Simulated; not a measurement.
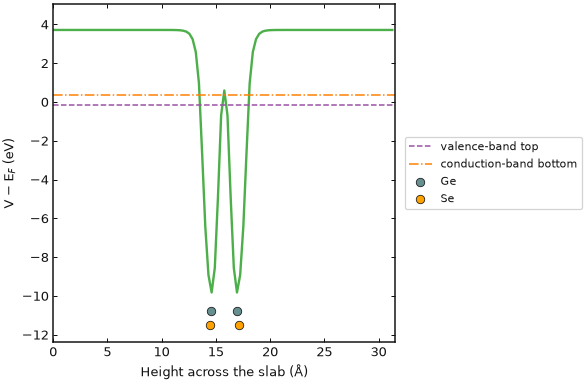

Plane-averaged electrostatic potential energy of an electron across the slab; circles at the bottom mark the heights of the atoms (positions after relaxation). System: GeSe (slab), 4 atoms in the cell, biaxial strain −0.040, atoms relaxed. Level of theory: DFT PBE+D3(BJ), scalar-relativistic, plane waves, PAW, no spin polarisation, 8×6×1 k mesh, 420 eV cutoff, Gaussian smearing of 0.02 eV.

From the vacuum level at the right face the ionisation potential is 3.86 eV and the electron affinity 3.36 eV; the left face gives the same. The slab's gap, their difference before rounding, is 0.50 eV. The two vacuum levels agree, so the slab has no net dipole along its normal. The outermost atoms are 2.7 Å apart, which leaves 28.9 Å of vacuum in a cell 31.6 Å high.

Run time: the PBE+D3(BJ) relaxation behind this (4 atoms in its input) needed 3 min (wall time) on 2 threads of Intel Xeon Platinum 8259CL (Skylake/Cascade Lake), with a peak memory of 0.97 GiB. The host was shared, and the program was a development build.
